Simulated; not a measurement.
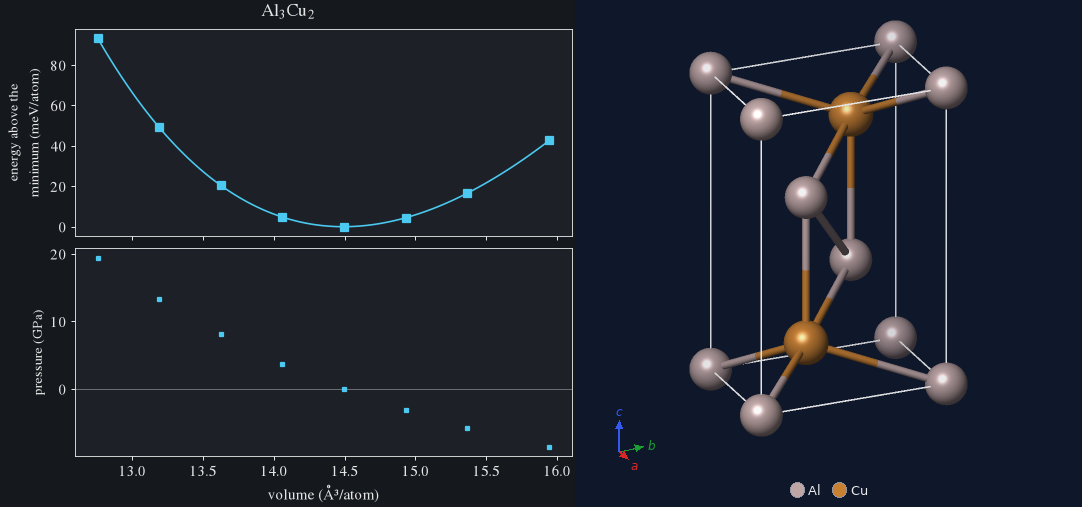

The plot gives the computed energy above the minimum and pressure against volume for Al₃Cu₂, space group P-3m1 (No. 164). The conventional cell is drawn beside the plot.

The given structure:
```
CELL_PARAMETERS angstrom
4.09859 0.00000 0.00000
-2.04929 3.54948 0.00000
0.00000 0.00000 4.98210
ATOMIC_POSITIONS crystal
Al 0.00000 0.00000 0.00000
Al 0.33333 0.66667 0.35151
Al 0.66667 0.33333 0.64849
Cu 0.33333 0.66667 0.84229
Cu 0.66667 0.33333 0.15771
```

Computed with an electronic-structure code: third-order Birch-Murnaghan fit to density functional energies at scaled volumes of the given relaxed cell, shape and atoms relaxed at each volume (as far as symmetry leaves them free); energies count from the fitted minimum; plane waves with PAW datasets, Γ-centred k mesh. Level: PBEsol, no spin polarisation.

- wave cutoff: 420 eV
- k mesh: 12×12×8
- occupations: Gaussian
- smearing width: 0.1 eV

What equilibrium volume and bulk modulus follow from the curve?

A third-order Birch–Murnaghan fit gives V0 = 14.49 Å³/atom, B0 = 113 GPa and B′ = 4.8.

How does the pressure vary with volume?

It falls from 19.41 GPa at volume 12.756 Å³/atom to −8.52 GPa at 15.945 Å³/atom, and changes sign near 14.49 Å³/atom.

Is there a gap?

No, the levels on the k mesh show a metal at every point.

Wall times with 5 atoms in the input, where recorded: PBEsol cell relaxation, 27 s on one thread of AMD EPYC 9R45 (Zen 5); PBEsol fixed-volume relaxation (7 runs), 59 to 79 s each on one thread of Intel Xeon Platinum 8259CL (Skylake/Cascade Lake). This isn't a like-for-like benchmark. The hosts were shared with other jobs. The program was a development build.
